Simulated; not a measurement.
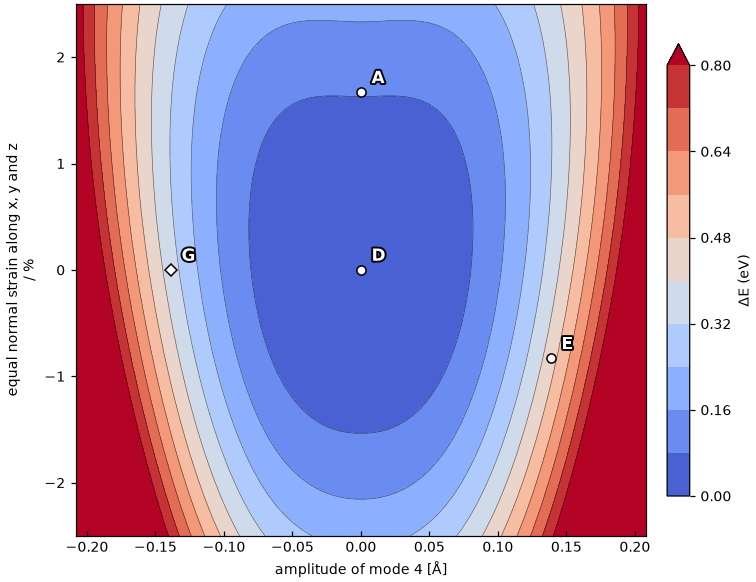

Re (P6_3/mmc, No. 194; 2 atoms in the cell). The energy is mapped over a normal mode and a strain (zone-centre modes of the 2-atom cell of this scan) (x along [1 0 0], y along [1 2 0], z along [0 0 1] of the conventional cell). The first coordinate is: amplitude of mode 4 (100 cm⁻¹), largest displacement in the unstrained cell; the second: equal normal strain along x, y and z. Nothing is relaxed (the pattern is fixed in fractional coordinates). The grid has 7 × 7 points; 28 points were computed and 21 follow by symmetry. Points are written as (first, second). Energies: eV per cell, counted from the lowest grid point. Method: DFT PBEsol, scalar-relativistic, plane waves, PAW. Settings: cutoff 420 eV, k-mesh 18×18×10 in the order of the run's cell vectors, gaussian smearing 0.15 eV, no spin polarisation.

The picture shows filled contours, one colour for all values above the top of the scale, lettered points. Between grid points the surface is interpolated.

### Is A the lowest point of the computed grid?

No. A lies 0.08 eV above the lowest grid point, which is at (0.000 Å, 0.00 %).

### What kind of point is each of A, D, E, G: minimum, saddle, maximum or slope?

A: on a slope; D: minimum; E: on a slope; G: on a slope. (In these two coordinates alone; a stationary point may lie a little off the grid point.)

Cost: the run behind this (2 atoms in its input) took 6.3 min of wall time on one thread of Arm Neoverse N1. The command was `dft run input.yaml --threads 1 --pin off --max-ram 2048MiB --backend cpu --events-out ev --progress --plain --runs-dir out`. The host was shared, so the time is rough. The program was a development build.
